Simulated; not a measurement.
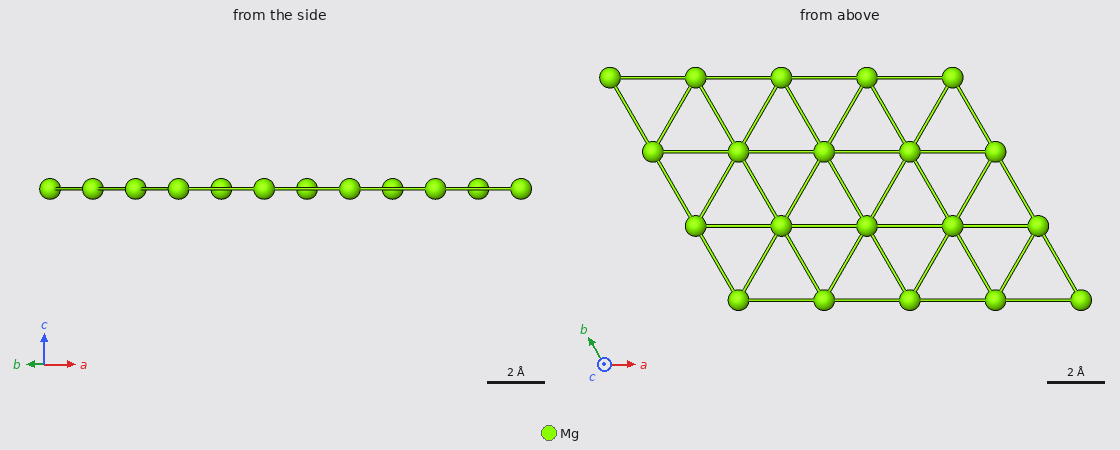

A ball-and-stick picture of a periodic sheet, seen from the side and from above. The surface normal points up in side views; the vacuum is left out. 4×3 cells are drawn in the plane, with atoms at the edges repeated.

The cell holds 1 Mg.

### What is the slab's thickness, atom centre to atom centre?

About 0.0 Å from the lowest to the highest atom.

### Describe the bonded network.

The coordination shell of Mg holds six Mg at about 3.0 Å. The contacts within bonding distance build Mg layers parallel to the surface.

Source of the structure: a structure based on an entry of the Materials Project. The final geometry of a relaxation with the program, DFT PBE, scalar-relativistic, plane waves, PAW is shown.

Cost: the PBE cell relaxation behind this took 5.1 s of wall time on 2 threads of Intel Xeon Platinum 8488C (Sapphire Rapids), with a peak memory of 0.46 GiB. The host was shared, so the time is rough. The program was a development build.
